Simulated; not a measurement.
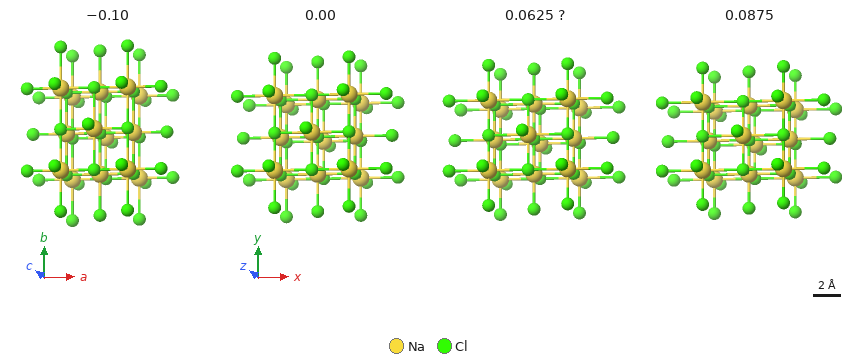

Crystalline NaCl (Fm-3m): the cell is strained along x and oppositely along y, with the atoms kept at their fractional coordinates. x, y and z are the Cartesian axes of the input. Style: ball-and-stick. Shown: the conventional cell (4 times the calculation's cell), along the c axis, with a slight tilt. Lengths and directions refer to the drawn axes.

Theory: DFT PBEsol, scalar-relativistic, plane waves, PAW. Set-up: plane-wave cutoff 420 eV; k-point mesh 8 × 8 × 8; occupations gaussian; smearing width 0.05 eV; no spin polarisation. Energies (free energies at the smearing named) are counted from the cell as listed in its source, which wasn't relaxed.

| strain | energy change (meV/atom) |
| --- | --- |
| −0.1000 | 59.0 |
| −0.0500 | 13.0 |
| 0.0000 | 0.0 |
| 0.0125 | 0.8 |
| 0.0250 | 3.1 |
| 0.0375 | 7.2 |
| 0.0625 | ? |
| 0.0750 | 30.8 |
| 0.0875 | 43.4 |

Estimate the missing energy from the other rows, and compare with the calculation.

A straight line between the two neighbours gives 22.9 meV/atom. A cubic through the four nearest rows (0.0250, 0.0375, 0.0750, 0.0875) gives, with Lagrange weights, (−0.2000)(3.1) + (0.5000)(7.2) + (1.0000)(30.8) + (−0.3000)(43.4) = 20.8 meV/atom. The calculation gives 20.8 meV/atom, so the cubic is right to the digits shown and the straight line 2.1 meV/atom too high, as the curve bends upwards here.

The whole profile:

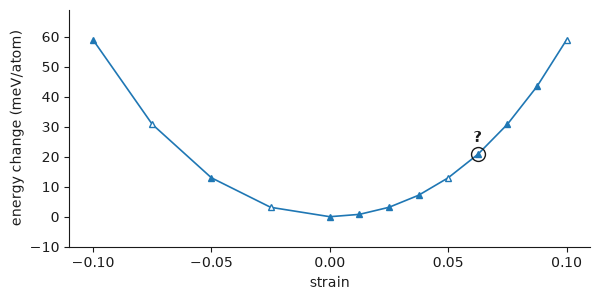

Time and hardware: 9 of the runs behind this (PBEsol single point; inputs of 2 atoms) took 0.87 to 3.2 s of wall time each (median 3.1 s), on one thread of Arm Neoverse V2 (where recorded). Launch command of the longest: `dft run input.yaml --threads 1 --pin off --max-ram 1228MiB --backend cpu --events-out ev --progress --plain --runs-dir out`. Some hosts were shared, and the program was a development build.
